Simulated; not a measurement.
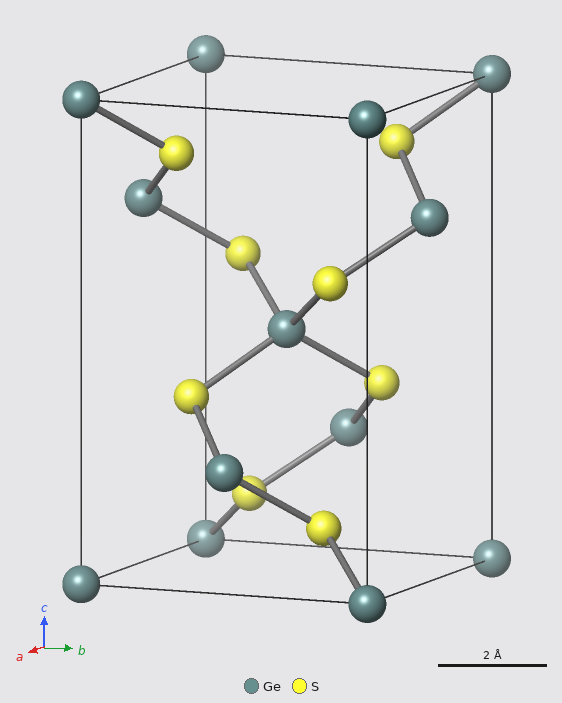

View slightly off an axis, drawn as a ball-and-stick model. The frame is the conventional unit cell; atoms at its boundary are shown with their periodic copies. Cell: a = 5.79 Å, b = 5.79 Å, c = 9.11 Å, α = 90.00°, β = 90.00°, γ = 90.00°.

The structure was taken from a structure as deposited in the Crystallography Open Database. Earlier steps of the study may have refined or changed the cell and positions. It was the input of a calculation with the program.

Q: Explain the picture.

A: It has the composition GeS2. The symmetry is that of I-42d (No. 122), on a body-centred tetragonal lattice. Cell content: 4 Ge, 8 S, that is 4 formula units. Each Ge atom is coordinated by four S in a distorted tetrahedral arrangement at about 2.3 Å. Each S atom is coordinated by two Ge in a bent arrangement at about 2.3 Å. The bonds build a three-dimensional framework.

Setup: DFT PBE, scalar-relativistic, plane waves, PAW; a cutoff energy of 420 eV, k-points about 0.26 Å⁻¹ apart, Gaussian smearing of 0.02 eV, no spin polarisation.

Q: Predict the gap.

A: A semiconductor at this level, with a gap of 2.53 eV, direct.

Q: State the Bader charges by element.

A: Ge +1.30 e; S -0.65 e.

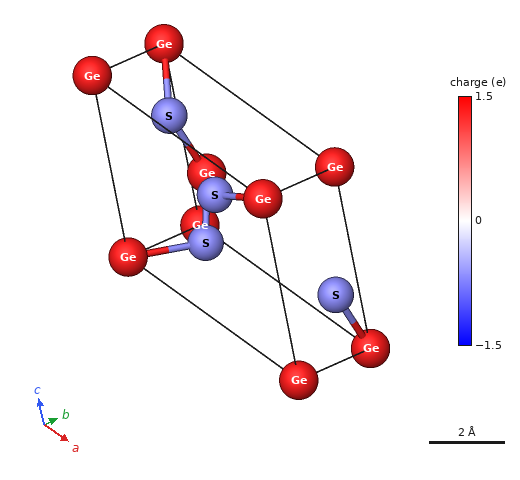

The atoms coloured by those charges. The run's cell of 6 atoms is drawn in a reduced setting, so axes and origin can differ from the first picture.

Q: Is this an equilibrium geometry for the method given?

A: Yes. All forces vanish to within 0.01 eV/Å. The pressure is 0.0 GPa, close to zero.

Run time: the PBE single point behind this (6 atoms in its input) took 2.8 min (wall time) on one thread of Arm Neoverse V1. Command: `dft run input.yaml --threads 1 --pin off --max-ram 2560MiB --backend cpu --events-out ev --progress --plain --runs-dir out`. The host was shared with other jobs. The program was a development build.
